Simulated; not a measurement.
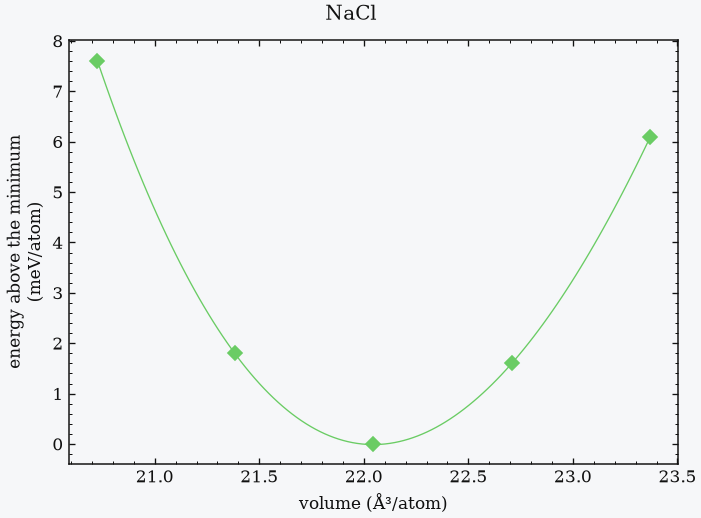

Plotted: energy above the minimum against volume for NaCl, space group Fm-3m (No. 225).

The given structure:
```xyz
2
Lattice="0.0000 2.8040 2.8040 2.8040 0.0000 2.8040 2.8040 2.8040 0.0000" Properties=species:S:1:pos:R:3 pbc="T T T"
Na    0.0000    0.0000    0.0000
Cl    2.8040    2.8040    2.8040
```

Computed with an electronic-structure code: third-order Birch-Murnaghan fit to density functional energies at scaled volumes of the given relaxed cell, shape and atoms relaxed at each volume (as far as symmetry leaves them free); energies count from the fitted minimum; plane waves with PAW datasets, Γ-centred k mesh. Level: r2SCAN, no spin polarisation.

```tsv
setting	value
wave cutoff	500 eV
k mesh	8×8×8
occupations	Gaussian
smearing width	0.02 eV
```

From this curve and the settings, what does the calculation give for the pressure and gap on the k mesh at the same points?

The pressure falls from 1.97 GPa at volume 20.723 Å³/atom to −1.40 GPa at 23.369 Å³/atom, and changes sign near 22.05 Å³/atom. The gap on the k mesh stays open and runs from 6.245 eV at volume 20.723 Å³/atom to 5.733 eV at 23.369 Å³/atom.

| volume (Å³/atom) | pressure (GPa) | gap on the k mesh (eV) |
| --- | --- | --- |
| 20.723 | 1.97 | 6.245 |
| 21.384 | 0.90 | 6.102 |
| 22.046 | 0.00 | 5.970 |
| 22.707 | −0.76 | 5.847 |
| 23.369 | −1.40 | 5.733 |

Wall-clock times with 2 atoms in the input, where recorded: r2SCAN single point (4 runs), 2.3 to 2.9 s each; r2SCAN cell relaxation, 9.1 s. They ran on one thread of Arm Neoverse V2. Launch command: `dft run input.yaml --threads 1 --pin off --max-ram 2560MiB --backend cpu --events-out ev --progress --plain --runs-dir out`. This isn't a like-for-like benchmark. The hosts were shared with other jobs. The program was a development build.
